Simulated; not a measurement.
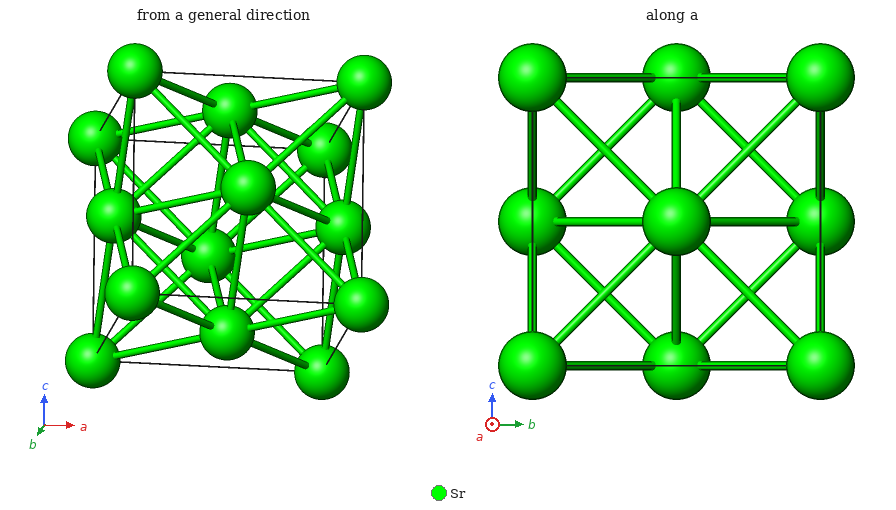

The figure gives a ball-and-stick picture of the atoms, viewed from a general direction and along the a axis. Lines trace the edges of the drawn cell (a repeat of the simulation cell).

Connected in the drawing: Sr–Sr up to 4.76 Å (cut-off distances).

Question: How many atoms are there in one cell?

Answer: 4 (strontium), counting shared atoms by their share.

Question: In how many dimensions do the bonds extend?

Answer: The bonds build a three-dimensional framework.

Question: From which higher-symmetry structure does this one deviate slightly?

Answer: Strictly the space group is Immm (No. 71, within 0.01 Å). It is a distorted form of a face-centred cubic structure, space group Fm-3m (No. 225) within 0.25 Å: face-centred cubic (Cu type).

Origin of the cell: a structure as deposited in the Crystallography Open Database. The cell was then strained or its atoms displaced on purpose. It was run through an electronic-structure code as a DFT input.

The PBEsol single point behind this took 4.7 s (wall time) on one thread (processor not recorded). The program was a development build.
